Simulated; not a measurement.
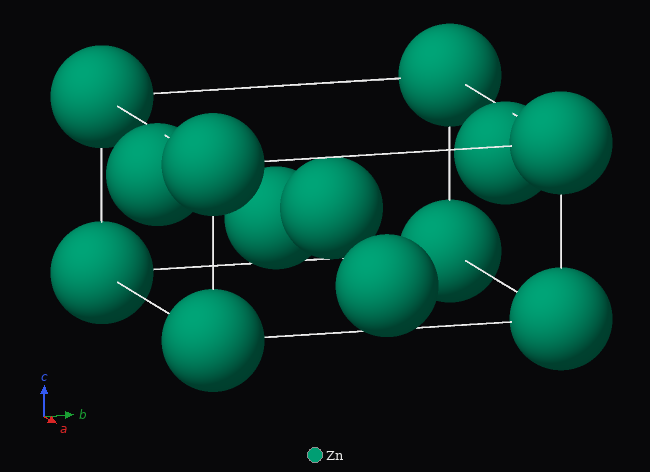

Drawn in the spheres-only manner and seen slightly off an axis. The outline marks the conventional unit cell.

The lattice constants are a = 5.080 Å, b = 5.080 Å, c = 2.495 Å, α = 90.00°, β = 90.00°, γ = 90.00°.

Question: Determine the atoms per cell.

Answer: 4 (zinc), counting shared atoms by their share.

Question: What are the crystal system and the lattice centring?

Answer: Body-centred tetragonal.

Question: Give the space group.

Answer: I4_1/amd (No. 141), with Zn on 4a.

Starting structure: a structure listed in the Materials Project, with elements exchanged, so it need not be a known form of the compound. The geometry comes from a coarse first relaxation with the program, DFT PBEsol, scalar-relativistic, plane waves, PAW.

Cost: the PBEsol cell relaxation behind this (2 atoms in its input) took 35 s on one thread (processor not recorded). The program was a development build.
